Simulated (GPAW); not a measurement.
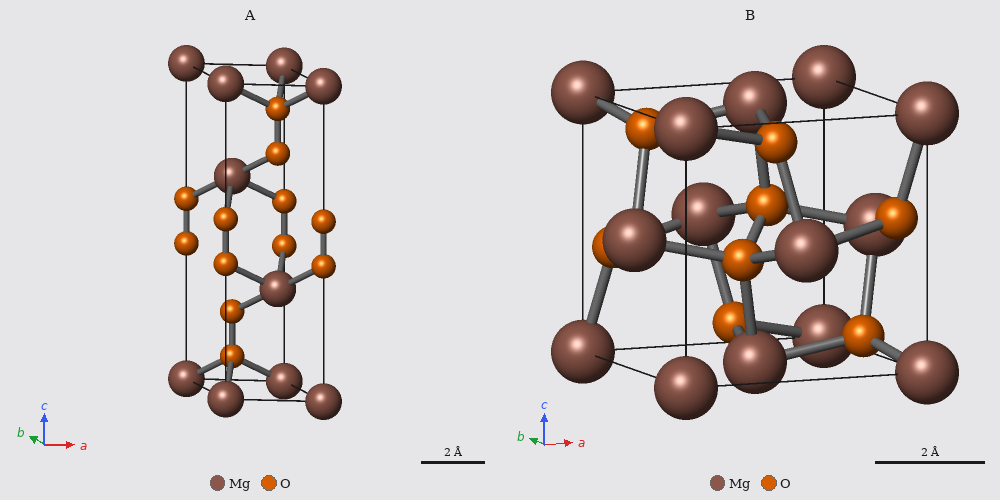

Two structures of MgO2, each relaxed (cell and atoms) at zero pressure; conventional cells in solid outline, small ones repeated, each panel with its own scale. Alike in all runs: GPAW 26.7.0; functional PBEsol; dispersion D3(BJ); potentials PAW data sets generated in the run's folder for this functional; cutoff 800 eV; occupations fermi-dirac, width 0.05 eV; no spin polarisation; no spin-orbit coupling. The k meshes have like spacings.

### Name the structure in each panel.

A: 9 atoms a cell on a rhombohedral (trigonal R) lattice, R-3m; B: pyrite, Pa-3.

### Rank them by energy, lowest first.

B, then A (+83 meV/atom), static energies at zero smearing.

### Collect the results in a table.

| panel | space group | E − E(lowest) (meV/atom) | volume (Å³/atom) | gap (eV) |
| --- | --- | --- | --- | --- |
| B | Pa-3 | 0 | 9.3 | 4.04 |
| A | R-3m | 83 | 9.9 | 2.67 |

The starts are database entries or structure types tried for this composition, and the most stable form need not be among them. Gaps are the least found on the k-mesh, which misses some points of high symmetry; where the band edges lie there, the true gap is smaller, at times by an eV.

Caveat: later steps reuse the first step's grids; semilocal functionals give gaps below the measured ones.

Of two timed runs behind this (PBEsol+D3(BJ) cell relaxation; inputs of 3 to 12 atoms), the shorter needed 6 min of wall time and the longer 7.8 min, on one thread of Arm Neoverse V1. The hosts were shared with other jobs.
